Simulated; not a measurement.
Single-point calculation, with input and output: CuRhO2

The run: single-point calculation of CuRhO2 (R-3m, 8 atoms in the cell). Method and program: DFT LDA+U+J, non-collinear, scalar-relativistic, plane waves, PAW, U = 4 eV, J = 0.5 eV on Rh atom 2 d; U = 4 eV, J = 0.5 eV on Rh atom 6 d.

The structure derives from an entry of the Crystallography Open Database. The run did not end well. It belongs to a series of runs on one base structure; here: canted directions free.

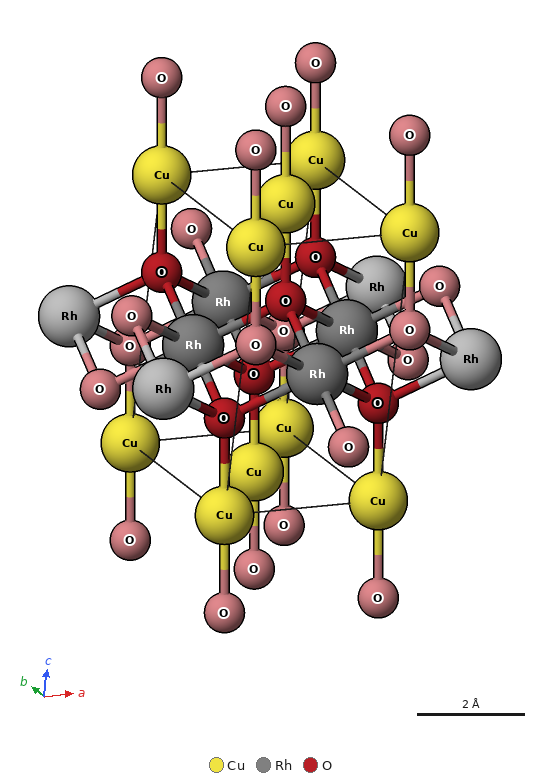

*The input geometry (ball-and-stick view of the reduced cell, seen slightly off an axis; neighbours outside the cell are drawn fainter).*

Near neighbours in the crystal (not all of them lie inside the picture): Cu has 2 O at 1.91 Å; Rh has 6 O at 2.02 Å; O has 1 Cu at 1.91 Å and 3 Rh at 2.02 Å.

### The input
```yaml
crystal:
  lattice:
    - [1.53750039, 0.88767626, 5.72166993]
    - [-1.53750039, -0.88767627, 11.44333986]
    - [0.0, -3.55070506, 11.44333986]
  atoms:
    - { symbol: Cu, position: [0.0, 0.0, 0.0] }
    - { symbol: Rh, position: [0.5, 0.5, 0.0], spin: 4.0, spin_axis: [0.0, 0.0, 1.0] }
    - { symbol: O, position: [0.111, 0.111, 0.0] }
    - { symbol: O, position: [0.889, 0.889, 0.0] }
    - { symbol: Cu, position: [0.0, 0.0, 0.5] }
    - { symbol: Rh, position: [0.5, 0.5, 0.5], spin: 4.0, spin_axis: [0.866025, 0.0, 0.5] }
    - { symbol: O, position: [0.111, 0.111, 0.5] }
    - { symbol: O, position: [0.889, 0.889, 0.5] }
basis:
  ecutwfc: 420
  ecutrho_ratio: 4
kpoints:
  mp_grid: { grid: [7, 7, 7] }
hamiltonian:
  xc: lda
  hubbard:
    sites:
      - { site: 1, l: d, u: 4.0, j: 0.5, starting_ns: [{ occupation_matrix: s1 }] }
      - { site: 5, l: d, u: 4.0, j: 0.5, starting_ns: [{ occupation_matrix: s5 }] }
    occupation_matrices:
      s1:
        spinor_matrix:
          - [[0.97, 0.0], [0.0, 0.0], [0.0, 0.0], [0.0, 0.0], [0.0, 0.0], [0.0, 0.0], [0.0, 0.0], [0.0, 0.0], [0.0, 0.0], [0.0, 0.0]]
          - [[0.0, 0.0], [0.97, 0.0], [0.0, 0.0], [0.0, 0.0], [0.0, 0.0], [0.0, 0.0], [0.0, 0.0], [0.0, 0.0], [0.0, 0.0], [0.0, 0.0]]
          - [[0.0, 0.0], [0.0, 0.0], [0.97, 0.0], [0.0, 0.0], [0.0, 0.0], [0.0, 0.0], [0.0, 0.0], [0.0, 0.0], [0.0, 0.0], [0.0, 0.0]]
          - [[0.0, 0.0], [0.0, 0.0], [0.0, 0.0], [0.97, 0.0], [0.0, 0.0], [0.0, 0.0], [0.0, 0.0], [0.0, 0.0], [0.0, 0.0], [0.0, 0.0]]
          - [[0.0, 0.0], [0.0, 0.0], [0.0, 0.0], [0.0, 0.0], [0.97, 0.0], [0.0, 0.0], [0.0, 0.0], [0.0, 0.0], [0.0, 0.0], [0.0, 0.0]]
          - [[0.0, 0.0], [0.0, 0.0], [0.0, 0.0], [0.0, 0.0], [0.0, 0.0], [0.02, 0.0], [0.0006, 0.0], [3.0e-05, 0.0], [-4.0e-05, 0.0], [-0.00074, 0.0]]
          - [[0.0, 0.0], [0.0, 0.0], [0.0, 0.0], [0.0, 0.0], [0.0, 0.0], [0.0006, 0.0], [0.39741, 0.0], [0.02097, 0.0], [-0.02576, 0.0], [-0.46368, 0.0]]
          - [[0.0, 0.0], [0.0, 0.0], [0.0, 0.0], [0.0, 0.0], [0.0, 0.0], [3.0e-05, 0.0], [0.02097, 0.0], [0.02116, 0.0], [-0.00143, 0.0], [-0.02576, 0.0]]
          - [[0.0, 0.0], [0.0, 0.0], [0.0, 0.0], [0.0, 0.0], [0.0, 0.0], [-4.0e-05, 0.0], [-0.02576, 0.0], [-0.00143, 0.0], [0.02176, 0.0], [0.03165, 0.0]]
          - [[0.0, 0.0], [0.0, 0.0], [0.0, 0.0], [0.0, 0.0], [0.0, 0.0], [-0.00074, 0.0], [-0.46368, 0.0], [-0.02576, 0.0], [0.03165, 0.0], [0.58966, 0.0]]
      s5:
        spinor_matrix:
          - [[0.7325, 0.0], [0.00015, 0.0], [1.0e-05, 0.0], [-1.0e-05, 0.0], [-0.00018, 0.0], [0.41136, 0.0], [-0.00026, 0.0], [-1.0e-05, 0.0], [2.0e-05, 0.0], [0.00032, 0.0]]
          - [[0.00015, 0.0], [0.82685, 0.0], [0.00524, 0.0], [-0.00644, 0.0], [-0.11592, 0.0], [-0.00026, 0.0], [0.24794, 0.0], [-0.00908, 0.0], [0.01115, 0.0], [0.20078, 0.0]]
          - [[1.0e-05, 0.0], [0.00524, 0.0], [0.73279, 0.0], [-0.00036, 0.0], [-0.00644, 0.0], [-1.0e-05, 0.0], [-0.00908, 0.0], [0.41086, 0.0], [0.00062, 0.0], [0.01115, 0.0]]
          - [[-1.0e-05, 0.0], [-0.00644, 0.0], [-0.00036, 0.0], [0.73294, 0.0], [0.00791, 0.0], [2.0e-05, 0.0], [0.01115, 0.0], [0.00062, 0.0], [0.4106, 0.0], [-0.0137, 0.0]]
          - [[-0.00018, 0.0], [-0.11592, 0.0], [-0.00644, 0.0], [0.00791, 0.0], [0.87492, 0.0], [0.00032, 0.0], [0.20078, 0.0], [0.01115, 0.0], [-0.0137, 0.0], [0.16469, 0.0]]
          - [[0.41136, 0.0], [-0.00026, 0.0], [-1.0e-05, 0.0], [2.0e-05, 0.0], [0.00032, 0.0], [0.2575, 0.0], [0.00045, 0.0], [2.0e-05, 0.0], [-3.0e-05, 0.0], [-0.00055, 0.0]]
          - [[-0.00026, 0.0], [0.24794, 0.0], [-0.00908, 0.0], [0.01115, 0.0], [0.20078, 0.0], [0.00045, 0.0], [0.54056, 0.0], [0.01573, 0.0], [-0.01932, 0.0], [-0.34776, 0.0]]
          - [[-1.0e-05, 0.0], [-0.00908, 0.0], [0.41086, 0.0], [0.00062, 0.0], [0.01115, 0.0], [2.0e-05, 0.0], [0.01573, 0.0], [0.25837, 0.0], [-0.00107, 0.0], [-0.01932, 0.0]]
          - [[2.0e-05, 0.0], [0.01115, 0.0], [0.00062, 0.0], [0.4106, 0.0], [-0.0137, 0.0], [-3.0e-05, 0.0], [-0.01932, 0.0], [-0.00107, 0.0], [0.25882, 0.0], [0.02374, 0.0]]
          - [[0.00032, 0.0], [0.20078, 0.0], [0.01115, 0.0], [-0.0137, 0.0], [0.16469, 0.0], [-0.00055, 0.0], [-0.34776, 0.0], [-0.01932, 0.0], [0.02374, 0.0], [0.68475, 0.0]]
    ns_hold: { iters: 8 }
scf:
  occupations: { method: gaussian, width: 0.05 }
  lower_state_search: "off"
  max_iter: 150
output:
  forces: true
  stress: true
  eigenvalues: true
  populations: true
  hubbard: { sites: [{ site: 1, l: d }, { site: 5, l: d }] }
  write_density: true
  write_potential: true
  elf: true
  volumetric_format: npy
magnetization:
  noncollinear: true
  spin_orbit: false
```

Launched with:
```bash
dft run input.yaml --threads 4 --pin off --max-ram 6144MiB --backend cpu --events-out ev --progress --plain --runs-dir out
```

### The program's output
```
basis.fft_grid_basis auto: the FFT boxes are laid along the combinations [[1, 0, 0], [-2, 1, 0], [0, -1, 1]] of the cell's own vectors, 5.991, 5.326 and 3.075 Å long. The dense box has 45×36×24 points. Along the cell's own vectors, as sized, it would have 45×80×81, 7.50 times as many. basis.fft_grid_basis: typed keeps the cell's own vectors: state it where this run's energies or levels are differenced outside the engine with another run's, or held beside a run that keeps those vectors. Those combinations have planes normal to reciprocal vector 3, as the cell's own vectors have. Each planar average written beside output.write_density, output.write_potential has a row for each plane of the box: 24. The volumetric files lie along those combinations, not along the cell's own vectors: a cube or XSF file states them, and fields.json those of NumPy files.
Cu: projections on atomic orbitals take those of the free atom [Ne] 3s2 3p6 3d10 4s1, of charge +0.00 (hamiltonian.pseudopotentials.projection_atoms); the dataset's partial waves leave at most 2.0e-6 of an orbital's norm unspanned inside its sphere
Rh: projections on atomic orbitals take those of the free atom [Ar 3d10] 4s2 4p6 4d8 5s1, of charge +0.00 (hamiltonian.pseudopotentials.projection_atoms); the dataset's partial waves leave at most 8.9e-6 of an orbital's norm unspanned inside its sphere
O: projections on atomic orbitals take those of the free atom [He] 2s2 2p4, of charge +0.00 (hamiltonian.pseudopotentials.projection_atoms); the dataset's partial waves leave at most 1.9e-8 of an orbital's norm unspanned inside its sphere
Engine: dft, x86_64-unknown-linux-gnu
Pseudopotentials: kind: paw
Pseudopotential: Cu, paw, valence charge 19, recommended cutoff 420 eV (normal), Cu.paw
Pseudopotential: Rh, paw, valence charge 17, recommended cutoff 420 eV (normal), Rh.paw
Pseudopotential: O, paw, valence charge 6, recommended cutoff 420 eV (normal), O.paw
Functional definition: SPW92
  exchange = slater_x
  correlation = pw_c
Crystal: 8 atoms, lattice volume = 93.707 Å³
Basis set: ecut = 420 eV, 1853 PW (Γ), FFT grids on a1, −2a1+a2, −a2+a3
Bands: 116, of which v1, the nominal top of the filled ones, is band 96 counted from 1 (95 counted from 0)
Symmetry: 2 space group operations
Magnetic group: BNS 2.4 (UNI 4), of the structure as read, at distance tolerance 4.5e-5 Å
k-points: 172 of 343
Non-local potential: Cu, projectors of the file, l = 0: 3, l = 1: 2, l = 2: 3, l = 3: 1
Non-local potential: Rh, projectors of the file, l = 0: 3, l = 1: 2, l = 2: 2, l = 3: 1
Non-local potential: O, projectors of the file, l = 0: 2, l = 1: 2, l = 2: 1
PAW form: soft (Blöchl's): semilocal exchange-correlation on the pseudo side does not see the compensation charge
PAW frozen core: Cu, regenerated for the run's functional, and the local potential with it (the file was generated under x = pbe(κ = 0.804, μ = 0.2195149727645171), c = pbe(β = 0.06672455060314922))
PAW frozen core: Rh, regenerated for the run's functional, and the local potential with it (the file was generated under x = pbe(κ = 0.804, μ = 0.2195149727645171), c = pbe(β = 0.06672455060314922))
PAW frozen core: O, regenerated for the run's functional, and the local potential with it (the file was generated under x = pbe(κ = 0.804, μ = 0.2195149727645171), c = pbe(β = 0.06672455060314922))
PAW one-centre angular grid: Cu, 590 points (default); XC on 64 Gauss nodes
PAW one-centre angular grid: Rh, 590 points (default); XC on 64 Gauss nodes
PAW one-centre angular grid: O, 110 points (default); XC on 64 Gauss nodes
Initial density: superposition of atomic densities (chi_scale 0.1, normalization cell, long waves kept (reshape's long-wave potential 0.57 eV rms))
Starting moments: Σ|m| = 8 μB on 2 of 8 sites
Initial wavefunctions: pseudopotential atomic-orbital guess
Functional: x = slater, c = lda
SCF iter   1: F=—  HF=-27881.151976 eV  |F-HF|=—  |Δ(HF+E_count)|=         —  Δρ=1.96e-1  dr2=8.56e1  dr2_m=5.80e0  ethr=3.10e-3  |M|=3.69e0 ∫|m|=5.63e0 μB  |m|>n=0.0e0 m-floor=0.0e0 τ_xc=1.0e-16  β_m=0.30  ⟨swp⟩=5.6  Hψ=65414  notcnv=0  defer=235
preconditioner: auto → Kerker (q_TF=auto, 2.739 Å⁻¹)  [metal: Δε(μ)=0.006 eV  Ē_g=11.194 eV  σ=0.050 eV  W_gap=0.07  n_scr=30 (ndim 8)  ℏωp=30.7 eV  f_vac=0.006  D(μ)=1.21/eV (n_scr^D=6)]
spin=Noncollinear: Kerker preconditioning applied to the charge; magnetization (m_x, m_y, m_z) channels mix plain (no charge-response kernel on spin).
SCF iter   2: F=—  HF=-27874.123898 eV  |F-HF|=—  |Δ(HF+E_count)|=    7.03e0  Δρ=8.11e-2  dr2=1.39e1  dr2_m=2.25e0  ethr=3.10e-3  |M|=4.14e0 ∫|m|=5.22e0 μB  |m|>n=0.0e0 m-floor=0.0e0 τ_xc=7.7e-17  β_m=0.30  ⟨swp⟩=3.0  Hψ=40655  notcnv=0  defer=2069
SCF iter   3: F=—  HF=-27872.921147 eV  |F-HF|=—  |Δ(HF+E_count)|=    1.20e0  Δρ=6.95e-2  dr2=4.20e0  dr2_m=1.66e0  ethr=3.10e-3  |M|=3.82e0 ∫|m|=4.68e0 μB  |m|>n=0.0e0 m-floor=0.0e0 τ_xc=5.4e-17  β_m=0.30  ⟨swp⟩=2.0  Hψ=29474  notcnv=0  defer=2090
SCF iter   4: F=—  HF=-27872.596947 eV  |F-HF|=—  |Δ(HF+E_count)|=   3.24e-1  Δρ=5.82e-2  dr2=6.98e-1  dr2_m=1.17e0  ethr=3.10e-3  |M|=3.54e0 ∫|m|=4.37e0 μB  |m|>n=0.0e0 m-floor=0.0e0 τ_xc=3.9e-17  β_m=0.30  ⟨swp⟩=2.6  Hψ=28516  notcnv=0  defer=2134
SCF iter   5: F=—  HF=-27872.682725 eV  |F-HF|=—  |Δ(HF+E_count)|=   8.58e-2  Δρ=4.65e-2  dr2=3.11e-1  dr2_m=7.42e-1  ethr=7.27e-4  |M|=3.36e0 ∫|m|=4.20e0 μB  |m|>n=0.0e0 m-floor=0.0e0 τ_xc=3.2e-17  β_m=0.30  ⟨swp⟩=2.5  Hψ=31447  notcnv=0  defer=2175
SCF iter   6: F=—  HF=-27872.655422 eV  |F-HF|=—  |Δ(HF+E_count)|=   2.73e-2  Δρ=3.51e-2  dr2=4.82e-2  dr2_m=4.24e-1  ethr=3.24e-4  |M|=3.29e0 ∫|m|=4.13e0 μB  |m|>n=0.0e0 m-floor=0.0e0 τ_xc=2.7e-17  β_m=0.30  ⟨swp⟩=2.0  Hψ=32146  notcnv=0  defer=2175
SCF iter   7: F=—  HF=-27872.700280 eV  |F-HF|=—  |Δ(HF+E_count)|=   4.49e-2  Δρ=2.80e-2  dr2=1.80e-2  dr2_m=2.66e-1  ethr=5.03e-5  |M|=3.17e0 ∫|m|=4.02e0 μB  |m|>n=0.0e0 m-floor=0.0e0 τ_xc=2.4e-17  β_m=0.30  ⟨swp⟩=2.1  Hψ=31755  notcnv=0  defer=2137
SCF iter   8: F=—  HF=-27872.738001 eV  |F-HF|=—  |Δ(HF+E_count)|=   3.77e-2  Δρ=2.01e-2  dr2=3.09e-2  dr2_m=1.45e-1  ethr=1.87e-5  |M|=3.15e0 ∫|m|=3.99e0 μB  |m|>n=0.0e0 m-floor=0.0e0 τ_xc=2.1e-17  β_m=0.30  ⟨swp⟩=2.1  Hψ=34540  notcnv=0  defer=2095
Mixer restart at iter 8: flushing history
spin-set hold released at iteration 8 (site moments contracting): the magnetisation degrees of freedom join the quasi-Newton model from the next iteration; the mixer history was flushed
SCF iter   9: F=—  HF=-27872.755062 eV  |F-HF|=—  |Δ(HF+E_count)|=   1.71e-2  Δρ=1.78e-2  dr2=1.33e-2  dr2_m=1.03e-1  ethr=1.87e-5  |M|=3.04e0 ∫|m|=3.90e0 μB  |m|>n=0.0e0 m-floor=0.0e0 τ_xc=2.0e-17  β_m=0.30  ⟨swp⟩=1.8  Hψ=23666  notcnv=0  defer=2074
Mixer restart at iter 9: flushing history
SCF iter  10: F=—  HF=-27874.633138 eV  |F-HF|=—  |Δ(HF+E_count)|=         —  Δρ=5.55e-2  dr2=6.83e-1  dr2_m=1.03e0  ethr=1.38e-5  |M|=1.42e0 ∫|m|=2.69e0 μB  |m|>n=0.0e0 m-floor=0.0e0 τ_xc=1.9e-17  β_m=0.30  ⟨swp⟩=2.9  Hψ=33931  notcnv=0  defer=2074
SCF iter  11: F=—  HF=-27876.717194 eV  |F-HF|=—  |Δ(HF+E_count)|=    2.08e0  Δρ=6.71e-2  dr2=7.01e-1  dr2_m=1.51e0  ethr=1.38e-5  |M|=4.30e-1 ∫|m|=1.96e0 μB  |m|>n=0.0e0 m-floor=0.0e0 τ_xc=1.5e-17  β_m=0.65  ⟨swp⟩=2.1  Hψ=39939  notcnv=0  defer=2291
SCF iter  12: F=—  HF=-27879.705440 eV  |F-HF|=—  |Δ(HF+E_count)|=    2.99e0  Δρ=4.60e-2  dr2=2.50e-1  dr2_m=7.28e-1  ethr=1.38e-5  |M|=7.66e-3 ∫|m|=1.16e0 μB  |m|>n=0.0e0 m-floor=0.0e0 τ_xc=5.8e-18  β_m=0.82  ⟨swp⟩=3.4  Hψ=45962  notcnv=0  defer=2298
SCF iter  13: F=—  HF=-27880.707053 eV  |F-HF|=—  |Δ(HF+E_count)|=    1.00e0  Δρ=2.94e-2  dr2=6.95e-1  dr2_m=2.54e-1  ethr=1.38e-5  |M|=1.22e-3 ∫|m|=6.14e-1 μB  |m|>n=0.0e0 m-floor=0.0e0 τ_xc=2.0e-18  β_m=0.77  ⟨swp⟩=3.3  Hψ=49565  notcnv=0  defer=2360
SCF iter  14: F=—  HF=-27880.769248 eV  |F-HF|=—  |Δ(HF+E_count)|=   6.22e-2  Δρ=1.67e-2  dr2=5.93e-2  dr2_m=9.38e-2  ethr=1.38e-5  |M|=4.61e-4 ∫|m|=3.55e-1 μB  |m|>n=0.0e0 m-floor=0.0e0 τ_xc=7.7e-19  β_m=0.89  ⟨swp⟩=3.1  Hψ=41972  notcnv=0  defer=2379
SCF iter  15: F=—  HF=-27880.858594 eV  |F-HF|=—  |Δ(HF+E_count)|=   8.93e-2  Δρ=1.17e-2  dr2=6.78e-2  dr2_m=1.28e-2  ethr=1.38e-5  |M|=4.11e-5 ∫|m|=1.03e-1 μB  |m|>n=0.0e0 m-floor=0.0e0 τ_xc=9.8e-20  β_m=0.67  ⟨swp⟩=2.2  Hψ=40198  notcnv=0  defer=2508
SCF iter  16: F=—  HF=-27880.845627 eV  |F-HF|=—  |Δ(HF+E_count)|=   1.30e-2  Δρ=5.70e-3  dr2=2.28e-2  dr2_m=1.06e-2  ethr=1.38e-5  |M|=2.25e-5 ∫|m|=8.24e-2 μB  |m|>n=0.0e0 m-floor=0.0e0 τ_xc=7.8e-20  β_m=0.64  ⟨swp⟩=2.3  Hψ=35776  notcnv=0  defer=2508
SCF iter  17: F=—  HF=-27880.850031 eV  |F-HF|=—  |Δ(HF+E_count)|=   4.40e-3  Δρ=2.21e-3  dr2=3.24e-3  dr2_m=1.59e-3  ethr=1.38e-5  |M|=2.38e-6 ∫|m|=2.42e-2 μB  |m|>n=0.0e0 m-floor=0.0e0 τ_xc=1.1e-20  β_m=0.73  ⟨swp⟩=2.0  Hψ=26351  notcnv=0  defer=2506
SCF iter  18: F=—  HF=-27880.850995 eV  |F-HF|=—  |Δ(HF+E_count)|=   9.64e-4  Δρ=6.69e-4  dr2=4.66e-4  dr2_m=1.08e-4  ethr=3.38e-6  |M|=3.92e-7 ∫|m|=7.43e-3 μB  |m|>n=0.0e0 m-floor=0.0e0 τ_xc=7.0e-22  β_m=0.80  ⟨swp⟩=1.7  Hψ=25089  notcnv=0  defer=2502
SCF iter  19: F=—  HF=-27880.851140 eV  |F-HF|=—  |Δ(HF+E_count)|=   1.45e-4  Δρ=1.10e-3  dr2=7.66e-4  dr2_m=9.66e-6  ethr=4.85e-7  |M|=2.88e-7 ∫|m|=4.35e-3 μB  |m|>n=0.0e0 m-floor=0.0e0 τ_xc=1.1e-22  β_m=0.58  ⟨swp⟩=2.0  Hψ=33704  notcnv=0  defer=2502
SCF iter  20: F=—  HF=-27880.851006 eV  |F-HF|=—  |Δ(HF+E_count)|=   1.34e-4  Δρ=1.18e-4  dr2=2.69e-5  dr2_m=1.31e-6  ethr=4.85e-7  |M|=2.17e-7 ∫|m|=1.82e-3 μB  |m|>n=0.0e0 m-floor=0.0e0 τ_xc=2.1e-23  β_m=0.79  ⟨swp⟩=2.0  Hψ=23994  notcnv=0  defer=2502
SCF iter  21: F=—  HF=-27880.851039 eV  |F-HF|=—  |Δ(HF+E_count)|=   3.30e-5  Δρ=9.72e-5  dr2=8.10e-6  dr2_m=1.53e-7  ethr=2.80e-8  |M|=3.35e-7 ∫|m|=7.71e-4 μB  |m|>n=0.0e0 m-floor=0.0e0 τ_xc=2.9e-24  β_m=0.90  ⟨swp⟩=2.1  Hψ=26760  notcnv=0  defer=2502
SCF iter  22: F=—  HF=-27880.851038 eV  |F-HF|=—  |Δ(HF+E_count)|=   8.67e-7  Δρ=2.13e-5  dr2=6.00e-7  dr2_m=1.39e-8  ethr=8.44e-9  |M|=2.25e-8 ∫|m|=2.30e-4 μB  |m|>n=0.0e0 m-floor=0.0e0 τ_xc=2.5e-25  β_m=0.87  ⟨swp⟩=2.0  Hψ=25832  notcnv=0  defer=2502
SCF iter  23: F=—  HF=-27880.851038 eV  |F-HF|=—  |Δ(HF+E_count)|=   5.70e-8  Δρ=1.50e-5  dr2=1.37e-7  dr2_m=5.88e-9  ethr=6.25e-10  |M|=2.11e-7 ∫|m|=1.64e-4 μB  |m|>n=0.0e0 m-floor=0.0e0 τ_xc=1.3e-25  β_m=0.89  ⟨swp⟩=2.0  Hψ=27828  notcnv=0  defer=2502
```

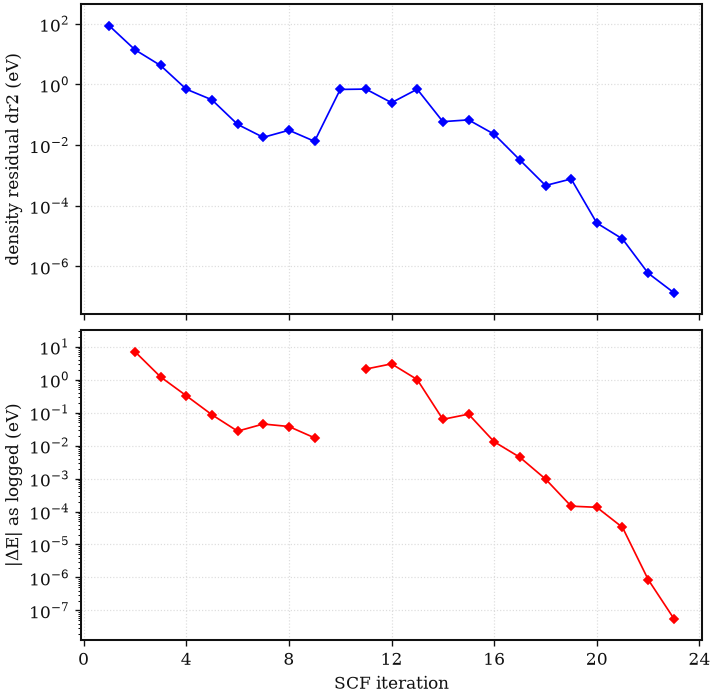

*Convergence of the self-consistent field: density residual dr2 and size of the energy change against the SCF iteration.*

The run ended after 23 iterations.

### What the run reported

```csv
quantity,value
outcome,stopped at the time limit
space group (tolerance 0.01 Å),R-3m (166)
hardware,"4 threads of Intel Xeon (Sapphire Rapids), 16 GiB of memory available, shared host"
wall time,2.5 min (CPU time 9.9 min)
peak memory,3.1 GiB
```

### What went wrong

The run was cut off by its time limit, so the output is incomplete.
